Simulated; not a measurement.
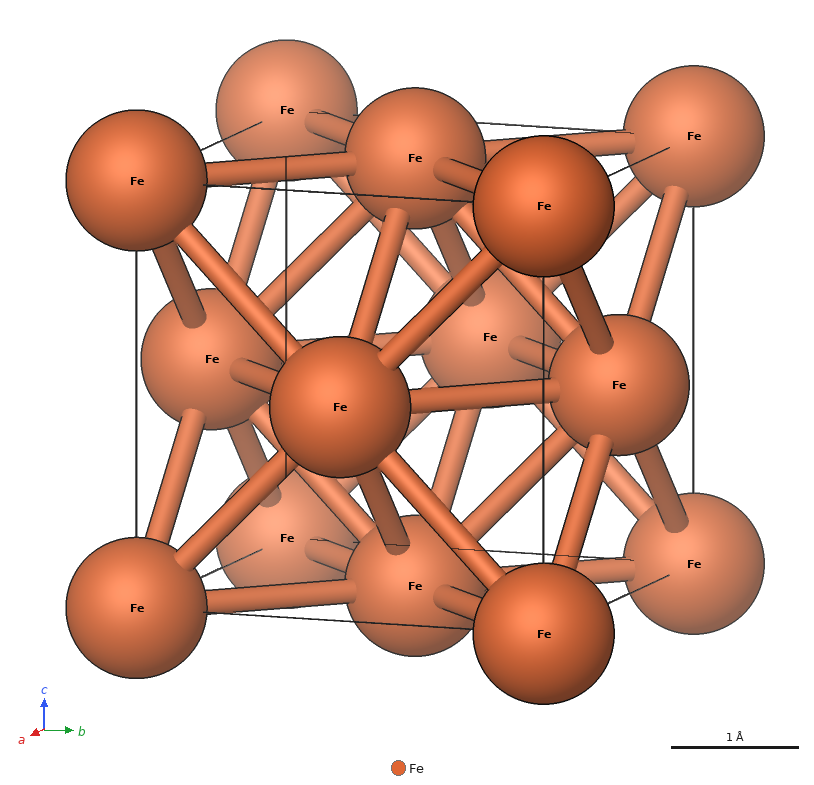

The figure gives a ball-and-stick picture of the atoms, viewed slightly off an axis. One conventional unit cell is outlined, and atoms on its boundary appear in each equivalent place.

> How many atoms belong to the cell?

4 (iron), counting shared atoms by their share.

> Identify the Bravais lattice.

Face-centred cubic.

> What is the Hermann-Mauguin symbol of the space group?

Fm-3m (No. 225), with Fe on 4a.

> Identify the structure type.

Face-centred cubic (Cu type).

> How do the bonded atoms link up through the crystal?

The bonds build a three-dimensional framework.

The initial geometry was a structure as deposited in the Crystallography Open Database. Earlier steps of the study may have refined or changed the cell and positions. The program was used for an electronic-structure calculation on it.

At this level of theory the cell isn't at rest (compressed, at 46 GPa), so its distances can differ from those at equilibrium, the more so the softer the solid.

The run behind this (2 atoms in its input) took 46 s of wall time on one thread of Arm Neoverse V1, with a peak memory of 0.46 GiB. Command: `dft run input.yaml --threads 1 --pin off --max-ram 3072MiB --backend cpu --events-out ev --progress --plain --runs-dir out`. The host was shared with other jobs. The program was a development build.
